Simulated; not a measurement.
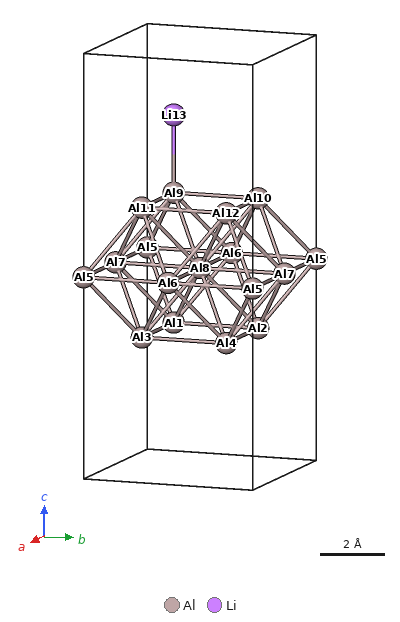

Fig. 1: The starting structure (ball-and-stick view of the cell of the calculation, with the vacuum cut short, seen slightly off an axis; atoms are numbered from 1 in the order of the input). An atom can appear more than once, as a periodic image. Near neighbours in the periodic cell (some may lie outside the picture): Al has 8 Al at 2.86 to 2.91 Å; Al has 12 Al at 2.86 to 2.91 Å; Al has 8 Al at 2.86 to 2.91 Å and 1 Li at 2.50 Å; Li has 1 Al at 2.50 Å.

## Geometry relaxation of LiAl$_{12}$ (part 1 of 2)

System: LiAl$_{12}$ (slab, 13 atoms in the cell).
Method: DFT PBE, scalar-relativistic, plane waves, PAW, PAW set soft_1, no spin polarisation.

The structure derives from an entry of the Crystallography Open Database. The input holds or restrains some coordinates. Forces given for the steps count only the free coordinates. Figures and captions count atoms from 1; the log counts them from 0 in places.

**What the program printed**
```
Engine: dft, aarch64-unknown-linux-gnu
Pseudopotentials: kind: paw
Pseudopotential: Al, paw, valence charge 3, recommended cutoff 420 eV (normal), [file]
Pseudopotential: Li, paw, valence charge 3, recommended cutoff 420 eV (normal), [file]
Functional definition: PBE
  parameter kappa = 0.804
  parameter beta = 0.06672455060314922
  exchange = pbe_x(kappa = kappa, mu = beta*pi^2/3)
  correlation = pbe_c(beta = beta)
Crystal: 13 atoms, lattice volume = 642.266 Å³
Basis set: ecut = 420 eV, 12653 PW (Γ), exchange–correlation on 80×80×270 points (8 copies of the dense FFT grid, shifted against one another)
Bands: 33, of which v1, the nominal top of the filled ones, is band 20 counted from 1 (19 counted from 0)
Symmetry: 8 space group operations
Space group: P4mm (ITA 99), of the structure as read, at distance tolerance 8.6e-5 Å
k-points: 6 of 25
Non-local potential: Al, projectors of the file, l = 0: 2, l = 1: 2, l = 2: 1
Non-local potential: Li, projectors of the file, l = 0: 3, l = 1: 2, l = 2: 1
PAW form: soft (Blöchl's): semilocal exchange-correlation on the pseudo side does not see the compensation charge
PAW one-centre angular grid: Al, 110 points (default); XC on 64 Gauss nodes
PAW one-centre angular grid: Li, 110 points (default); XC on 96 Gauss nodes
Initial density: superposition of atomic densities (neutral atoms: chi_scale 0, normalization atom)
Initial wavefunctions: pseudopotential atomic-orbital guess
Functional: x = pbe(κ = 0.804, μ = 0.2195149727645171), c = pbe(β = 0.06672455060314922)
SCF iter   1: F=—  HF=-6653.440758 eV  |F-HF|=—  |Δ(HF+E_count)|=         —  Δρ=1.46e-2  dr2=1.14e1  ethr=3.10e-3  p=-0.000 e·Å  D=-2.47e-7 V/Å  ΔV_dip=0.00 eV  dr2_dipole=5.83e-1  V_vac-E_F(+/−)=6.12/6.12 eV  ⟨swp⟩=12.0  Hψ=1278  notcnv=0
efield: sawtooth ramp at fractional position 0.8529 (placed from the atoms, in the widest stretch of the axis that holds none; the zero of the levels goes with the place), width 0.0400; the density the first Hamiltonian is built on has a dipole p = -0.000 e·Å; the dipole correction subtracts the counter field D = -2.47e-7 V/Å, which shifts the + side's vacuum level by +0.00 eV against the − side's; the planar-averaged density in the ramp window peaks in size at 6.5e-6 e/Å³
preconditioner: auto → LDOS  [metal: Δε(μ)=0.144 eV  Ē_g=6.162 eV  σ=0.100 eV  W_gap=0.49  n_scr=66 (ndim 8)  ℏωp=8.9 eV  f_vac=0.440  D(μ)=4.77/eV (n_scr^D=18)  β→1.0]
SCF iter   2: F=—  HF=-6658.390772 eV  |F-HF|=—  |Δ(HF+E_count)|=    4.95e0  Δρ=2.19e-2  dr2=1.60e2  ethr=3.10e-3  p=1.045 e·Å  D=2.94e-1 V/Å  ΔV_dip=-5.79 eV  dr2_dipole=1.32e2  V_vac-E_F(+/−)=-1.61/4.18 eV  ⟨swp⟩=17.2  Hψ=1965  notcnv=0  defer=21  recentre
SCF iter   3: F=—  HF=-6652.207077 eV  |F-HF|=—  |Δ(HF+E_count)|=    6.18e0  Δρ=9.44e-3  dr2=5.30e0  ethr=3.10e-3  p=0.044 e·Å  D=1.24e-2 V/Å  ΔV_dip=-0.24 eV  dr2_dipole=5.99e-1  V_vac-E_F(+/−)=5.35/5.58 eV  ⟨swp⟩=9.7  Hψ=1224  notcnv=0  defer=31
SCF iter   4: F=—  HF=-6651.137875 eV  |F-HF|=—  |Δ(HF+E_count)|=    1.07e0  Δρ=2.02e-3  dr2=8.79e-1  ethr=3.10e-3  p=-0.062 e·Å  D=-1.74e-2 V/Å  ΔV_dip=0.34 eV  dr2_dipole=5.44e-1  V_vac-E_F(+/−)=4.87/4.54 eV  ⟨swp⟩=7.3  Hψ=564  notcnv=0  defer=28
SCF iter   5: F=—  HF=-6651.007128 eV  |F-HF|=—  |Δ(HF+E_count)|=   1.31e-1  Δρ=1.09e-3  dr2=3.84e-1  ethr=2.25e-3  p=0.004 e·Å  D=1.01e-3 V/Å  ΔV_dip=-0.02 eV  dr2_dipole=3.65e-1  V_vac-E_F(+/−)=4.35/4.39 eV  ⟨swp⟩=3.0  Hψ=202  notcnv=0  defer=32
SCF iter   6: F=—  HF=-6650.910436 eV  |F-HF|=—  |Δ(HF+E_count)|=   9.67e-2  Δρ=7.36e-4  dr2=1.68e-1  ethr=9.84e-4  p=0.153 e·Å  D=4.32e-2 V/Å  ΔV_dip=-0.85 eV  dr2_dipole=1.75e-1  V_vac-E_F(+/−)=3.48/4.35 eV  ⟨swp⟩=5.0  Hψ=285  notcnv=0  defer=30
SCF iter   7: F=—  HF=-6650.836589 eV  |F-HF|=—  |Δ(HF+E_count)|=   7.38e-2  Δρ=5.70e-4  dr2=1.59e-2  ethr=4.31e-4  p=0.413 e·Å  D=1.16e-1 V/Å  ΔV_dip=-2.29 eV  dr2_dipole=7.16e-3  V_vac-E_F(+/−)=2.08/4.37 eV  ⟨swp⟩=4.2  Hψ=355  notcnv=0  defer=35
SCF iter   8: F=—  HF=-6651.230251 eV  |F-HF|=—  |Δ(HF+E_count)|=   3.94e-1  Δρ=3.74e-3  dr2=4.62e0  ethr=4.08e-5  p=0.973 e·Å  D=2.74e-1 V/Å  ΔV_dip=-5.39 eV  dr2_dipole=4.67e0  V_vac-E_F(+/−)=-0.86/4.52 eV  ⟨swp⟩=6.0  Hψ=689  notcnv=0  defer=28
SCF iter   9: F=—  HF=-6650.847390 eV  |F-HF|=—  |Δ(HF+E_count)|=   3.83e-1  Δρ=5.19e-4  dr2=6.23e-2  ethr=4.08e-5  p=0.391 e·Å  D=1.10e-1 V/Å  ΔV_dip=-2.17 eV  dr2_dipole=5.70e-2  V_vac-E_F(+/−)=2.19/4.36 eV  ⟨swp⟩=5.0  Hψ=622  notcnv=0  defer=34
SCF iter  10: F=—  HF=-6650.841688 eV  |F-HF|=—  |Δ(HF+E_count)|=   5.70e-3  Δρ=3.55e-4  dr2=3.47e-2  ethr=4.08e-5  p=0.407 e·Å  D=1.15e-1 V/Å  ΔV_dip=-2.26 eV  dr2_dipole=3.39e-2  V_vac-E_F(+/−)=2.08/4.34 eV  ⟨swp⟩=2.0  Hψ=195  notcnv=0  defer=34
SCF iter  11: F=—  HF=-6650.835450 eV  |F-HF|=—  |Δ(HF+E_count)|=   6.24e-3  Δρ=1.79e-4  dr2=6.20e-3  ethr=4.08e-5  p=0.528 e·Å  D=1.49e-1 V/Å  ΔV_dip=-2.93 eV  dr2_dipole=5.29e-3  V_vac-E_F(+/−)=1.42/4.35 eV  ⟨swp⟩=2.2  Hψ=240  notcnv=0  defer=34
SCF iter  12: F=—  HF=-6650.834699 eV  |F-HF|=—  |Δ(HF+E_count)|=   7.52e-4  Δρ=3.44e-5  dr2=6.39e-5  ethr=1.59e-5  p=0.511 e·Å  D=1.44e-1 V/Å  ΔV_dip=-2.83 eV  dr2_dipole=3.85e-5  V_vac-E_F(+/−)=1.51/4.34 eV  ⟨swp⟩=1.2  Hψ=207  notcnv=0  defer=34
SCF iter  13: F=—  HF=-6650.834730 eV  |F-HF|=—  |Δ(HF+E_count)|=   3.11e-5  Δρ=1.51e-5  dr2=2.30e-5  ethr=1.64e-7  p=0.513 e·Å  D=1.44e-1 V/Å  ΔV_dip=-2.84 eV  dr2_dipole=2.34e-5  V_vac-E_F(+/−)=1.50/4.34 eV  ⟨swp⟩=2.5  Hψ=260  notcnv=0  defer=34
SCF iter  14: F=—  HF=-6650.834737 eV  |F-HF|=—  |Δ(HF+E_count)|=   7.32e-6  Δρ=1.61e-5  dr2=6.73e-5  ethr=4.01e-8  p=0.515 e·Å  D=1.45e-1 V/Å  ΔV_dip=-2.85 eV  dr2_dipole=6.44e-5  V_vac-E_F(+/−)=1.49/4.34 eV  ⟨swp⟩=31.0  Hψ=2599  notcnv=0  recentre
SCF iter  15: F=-6650.834731 eV  HF=-6650.834731 eV  |F-HF|=2.31e-7  |Δ(HF+E_count)|=   6.45e-6  Δρ=1.87e-6  dr2=2.88e-7  ethr=4.01e-8  p=0.511 e·Å  D=1.44e-1 V/Å  ΔV_dip=-2.83 eV  dr2_dipole=3.55e-7  V_vac-E_F(+/−)=1.51/4.34 eV  ⟨swp⟩=17.5  Hψ=1786  notcnv=0
WARN: efield: at this solve's end the planar-averaged density reaches 1.27e-5 e/Å³ inside the ramp window [0.8021, 0.9438] (bound 1e-5 e/Å³); the window's nearer edge stands 5.11 Å from this solve's nearest atom along the axis. Its work functions, free energy, forces, stress, dipole, levels and responses can be off, and this figure does not tell by how much. A short vacuum, a low `basis.ecutwfc` or `basis.ecutrho_ratio` and negative occupations (`scf.occupations.method`) can put density there. See the manual's quickstart, § The vacuum guard
SCF 1 converged in 15 iterations: F = -6650.834731 eV  dr2 = 2.88e-7
  greatest PAW one-centre occupation: 1.000 electrons in one spin orbital (limit 2), on the Li atom at site 12 (counted from 0), in its partial waves of l = 0
relax step   1: F+E_penalty+E_count = -6650.83473069 eV  Δ(F+E_penalty+E_count) = +0.000e0 eV  max|allowed force component| = 1.537e-1 eV/Å  Δτ_max = 0.0000 Å  (15 SCF iters, dr2 threshold 1.56e-5 eV, accepted)
Initial density: handed on by an earlier stage of this run
Initial wavefunctions: those handed on with the density
iter 1 solved again at ethr=9.79e-6 eV; its pass at ethr=3.10e-3 eV (dr2=3.82e-3 eV) is discarded
SCF iter   1: F=—  HF=-6650.839158 eV  |F-HF|=—  |Δ(HF+E_count)|=         —  Δρ=4.92e-4  dr2=4.28e-3  ethr=9.79e-6  p=0.511 e·Å  D=1.44e-1 V/Å  ΔV_dip=-2.83 eV  dr2_dipole=2.49e-4  V_vac-E_F(+/−)=1.51/4.34 eV  ⟨swp⟩=2.0  Hψ=618  notcnv=0  defer=26
efield: sawtooth ramp at fractional position 0.8529 (handed on by an earlier solve), width 0.0400; the density the first Hamiltonian is built on has a dipole p = 0.511 e·Å; the dipole correction subtracts the counter field D = 1.44e-1 V/Å, which shifts the + side's vacuum level by -2.83 eV against the − side's; the planar-averaged density in the ramp window peaks in size at 1.1e-5 e/Å³
preconditioner: auto → LDOS  [insulator: Δε(μ)=0.132 eV  Ē_g=5.620 eV  σ=0.100 eV  W_gap=0.59  n_scr=66 (ndim 8)  ℏωp=8.9 eV  f_vac=0.491  D(μ)=5.16/eV (n_scr^D=18)  ε∞_Penn≈3.5  β→1.0]
SCF iter   2: F=—  HF=-6650.838429 eV  |F-HF|=—  |Δ(HF+E_count)|=   7.29e-4  Δρ=1.14e-4  dr2=1.66e-4  ethr=9.79e-6  p=0.524 e·Å  D=1.48e-1 V/Å  ΔV_dip=-2.90 eV  dr2_dipole=8.45e-6  V_vac-E_F(+/−)=1.44/4.34 eV  ⟨swp⟩=2.0  Hψ=234  notcnv=0  defer=26
SCF iter   3: F=—  HF=-6650.838418 eV  |F-HF|=—  |Δ(HF+E_count)|=   1.05e-5  Δρ=2.70e-5  dr2=1.55e-5  ethr=4.25e-7  p=0.523 e·Å  D=1.47e-1 V/Å  ΔV_dip=-2.90 eV  dr2_dipole=6.59e-7  V_vac-E_F(+/−)=1.44/4.34 eV  ⟨swp⟩=2.0  Hψ=290  notcnv=0  defer=26
SCF iter   4: F=-6650.838418 eV  HF=-6650.838418 eV  |F-HF|=1.20e-7  |Δ(HF+E_count)|=   4.23e-7  Δρ=7.69e-6  dr2=1.13e-6  ethr=3.79e-9  p=0.523 e·Å  D=1.47e-1 V/Å  ΔV_dip=-2.90 eV  dr2_dipole=1.81e-8  V_vac-E_F(+/−)=1.44/4.34 eV  ⟨swp⟩=22.0  Hψ=2030  notcnv=0
SCF 2 converged in 4 iterations: F = -6650.838418 eV  dr2 = 1.13e-6
relax step   2: F+E_penalty+E_count = -6650.83841832 eV  Δ(F+E_penalty+E_count) = -3.688e-3 eV  max|allowed force component| = 3.689e-2 eV/Å  Δτ_max = 0.0591 Å  (4 SCF iters, dr2 threshold 1.48e-6 eV, accepted)
SCF iter   1: F=—  HF=-6650.838727 eV  |F-HF|=—  |Δ(HF+E_count)|=         —  Δρ=8.73e-5  dr2=1.47e-4  ethr=3.62e-6  p=0.523 e·Å  D=1.47e-1 V/Å  ΔV_dip=-2.90 eV  dr2_dipole=1.69e-5  V_vac-E_F(+/−)=1.44/4.34 eV  ⟨swp⟩=2.0  Hψ=395  notcnv=0  defer=4
efield: sawtooth ramp at fractional position 0.8529 (handed on by an earlier solve), width 0.0400; the density the first Hamiltonian is built on has a dipole p = 0.523 e·Å; the dipole correction subtracts the counter field D = 1.47e-1 V/Å, which shifts the + side's vacuum level by -2.90 eV against the − side's; the planar-averaged density in the ramp window peaks in size at 6.0e-6 e/Å³
preconditioner: auto → LDOS  [metal: Δε(μ)=0.074 eV  Ē_g=5.607 eV  σ=0.100 eV  W_gap=0.40  n_scr=66 (ndim 8)  ℏωp=8.9 eV  f_vac=0.490  D(μ)=5.56/eV (n_scr^D=18)  β→1.0]
SCF iter   2: F=—  HF=-6650.838710 eV  |F-HF|=—  |Δ(HF+E_count)|=   1.72e-5  Δρ=2.17e-5  dr2=9.54e-6  ethr=3.76e-7  p=0.522 e·Å  D=1.47e-1 V/Å  ΔV_dip=-2.89 eV  dr2_dipole=2.89e-6  V_vac-E_F(+/−)=1.45/4.34 eV  ⟨swp⟩=2.5  Hψ=372  notcnv=0  defer=4
SCF iter   3: F=—  HF=-6650.838608 eV  |F-HF|=—  |Δ(HF+E_count)|=   1.02e-4  Δρ=6.17e-6  dr2=6.41e-7  ethr=2.45e-8  p=0.521 e·Å  D=1.47e-1 V/Å  ΔV_dip=-2.89 eV  dr2_dipole=1.29e-7  V_vac-E_F(+/−)=1.45/4.34 eV  ⟨swp⟩=2.3  Hψ=276  notcnv=0  defer=4
SCF iter   4: F=—  HF=-6650.838608 eV  |F-HF|=—  |Δ(HF+E_count)|=   7.83e-8  Δρ=2.08e-6  dr2=1.46e-7  ethr=2.56e-10  p=0.521 e·Å  D=1.47e-1 V/Å  ΔV_dip=-2.89 eV  dr2_dipole=1.01e-10  V_vac-E_F(+/−)=1.45/4.34 eV  ⟨swp⟩=17.7  Hψ=1749  notcnv=0
SCF iter   5: F=-6650.838608 eV  HF=-6650.838608 eV  |F-HF|=5.50e-9  |Δ(HF+E_count)|=   2.01e-8  Δρ=5.81e-7  dr2=5.88e-9  ethr=2.56e-10  p=0.521 e·Å  D=1.47e-1 V/Å  ΔV_dip=-2.89 eV  dr2_dipole=5.19e-10  V_vac-E_F(+/−)=1.45/4.34 eV  ⟨swp⟩=11.7  Hψ=1318  notcnv=0
SCF 3 converged in 5 iterations: F = -6650.838608 eV  dr2 = 5.88e-9
relax step   3: F+E_penalty+E_count = -6650.83860767 eV  Δ(F+E_penalty+E_count) = -1.894e-4 eV  max|allowed force component| = 1.341e-3 eV/Å  Δτ_max = 0.0107 Å  (5 SCF iters, accepted)
```

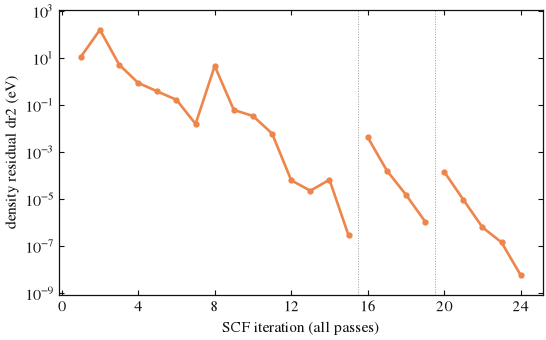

Fig. 2: Convergence of the self-consistent field: density residual dr2 against the SCF iteration. The dotted lines part the SCF passes of the relaxation: geometry steps, rejected trials and re-solves on a re-selected basis. The passes take 15, 4 and 5 iterations.

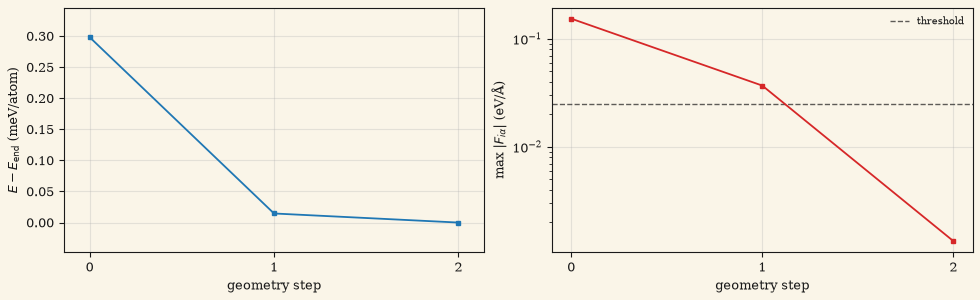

Fig. 3: Progress of the restrained relaxation, step by step (the first geometry is step 0 here and step 1 in the log).

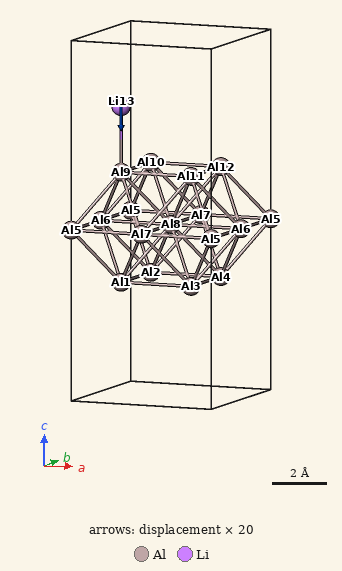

Fig. 4: The starting structure with the displacements as blue arrows, magnified 20 times (ball-and-stick view of the cell of the calculation, with the vacuum cut short, seen slightly off an axis). The energy falls by 0.3 meV per atom in 2 geometry steps. The largest force component goes from 0.15 to 0.0013 eV/Å. The atom that moves furthest is Li13 (0.048 Å). Al stays in place. The cell stays as it was. Among the contacts that change: Al9–Li13 2.500 → 2.452 Å. (Atoms are counted from 1 in the order of the input.)

The PBE relaxation behind this (13 atoms in its input) took 30 s on 4 threads of Arm Neoverse N1, with a peak memory of 0.85 GiB. Launch command: `dft run input.yaml --threads 4 --pin off --max-ram 12288MiB --backend cpu --events-out ev --progress --plain --runs-dir out`. The host was shared, and the program was a development build.
